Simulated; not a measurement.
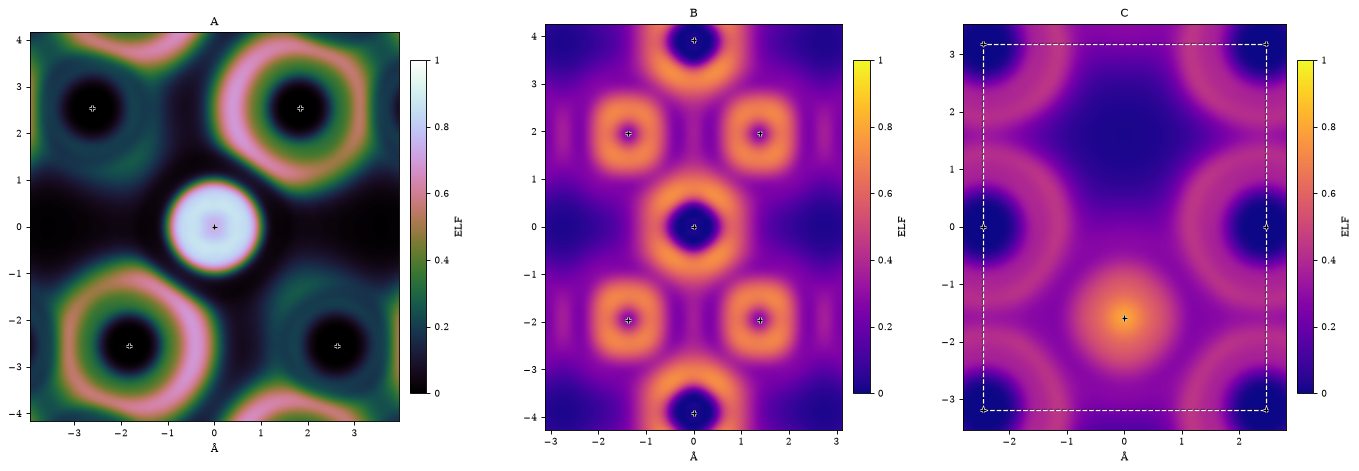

The electron localisation function of 3 systems, each on a plane through atoms (crosses mark nuclei in the plane).

These are results of DFT PBEsol, scalar-relativistic, plane waves, PAW, not measurements.

System 1: PIr$_{2}$, the (101) plane of the conventional cell. Space group Fm-3m; computed without spin polarisation.

System 2: CaZn$_{2}$Sb$_{2}$, the (110) plane of the conventional cell. Space group P-3m1; changed on purpose from its base cell (strain along c alone, the other axes held, atoms relaxed: -2.0 %).

```xyz
5
Lattice="4.4110 0.0000 0.0000 -2.2055 3.8200 0.0000 0.0000 0.0000 7.1962" Properties=species:S:1:pos:R:3 pbc="T T T"
Ca    0.0000    0.0000    0.0000
Zn    0.0000    2.5467    4.5684
Zn    2.2055    1.2733    2.6278
Sb    0.0000    2.5467    1.8319
Sb    2.2055    1.2733    5.3642
```

System 3: Sb$_{2}$Au, the (010) plane of the conventional cell. Space group I4/mmm; changed on purpose from its base cell (uniaxial strain along c, a, b and atoms relaxed: -6.0 %).

```yaml
crystal:
  lattice:
    - [3.47207, 3.47207, 0.00000]
    - [-3.47207, 3.47207, 0.00000]
    - [0.00000, 0.00000, 6.36875]
  atoms:
    - { symbol: Sb, position: [0.00000, 0.50000, 0.75000] }
    - { symbol: Sb, position: [0.50000, 0.00000, 0.75000] }
    - { symbol: Sb, position: [0.50000, 0.00000, 0.25000] }
    - { symbol: Sb, position: [0.00000, 0.50000, 0.25000] }
    - { symbol: Au, position: [0.00000, 0.00000, 0.00000] }
    - { symbol: Au, position: [0.50000, 0.50000, 0.50000] }
```

Q: Which map belongs to which system?

A: Panel A is system 2, CaZn$_{2}$Sb$_{2}$: the plane holds Ca, Zn and Sb. Ca–Sb (3.14 Å): the ELF peaks at about 0.65 in the valence shell of Sb, 1.4 Å from its nucleus, and is about 0.45 at the midpoint. Panel B is system 1, PIr$_{2}$: the plane holds P and Ir. P–Ir (2.40 Å): the ELF peaks at about 0.75 in the valence shell of P, 0.8 Å from its nucleus, and is about 0.45 at the midpoint. Panel C is system 3, Sb$_{2}$Au: the plane holds Sb and Au. Sb–Au (2.93 Å): the ELF is about 0.35 at the midpoint: no shared electron pair shows on this line.

Time and hardware: 3 timed runs behind this (inputs of 3 to 6 atoms) needed 20 s to 2.7 min of wall time each, on one thread of Arm Neoverse V1 or Arm Neoverse V2. Among them: PBEsol cell relaxation (6 atoms), 2.5 min; PBEsol relaxation (5 atoms), 2.7 min. Launch command: `dft run input.yaml --threads 1 --pin off --max-ram 2560MiB --backend cpu --events-out ev --progress --plain --runs-dir out`. This isn't a like-for-like benchmark. The hosts were shared, and the program was a development build.
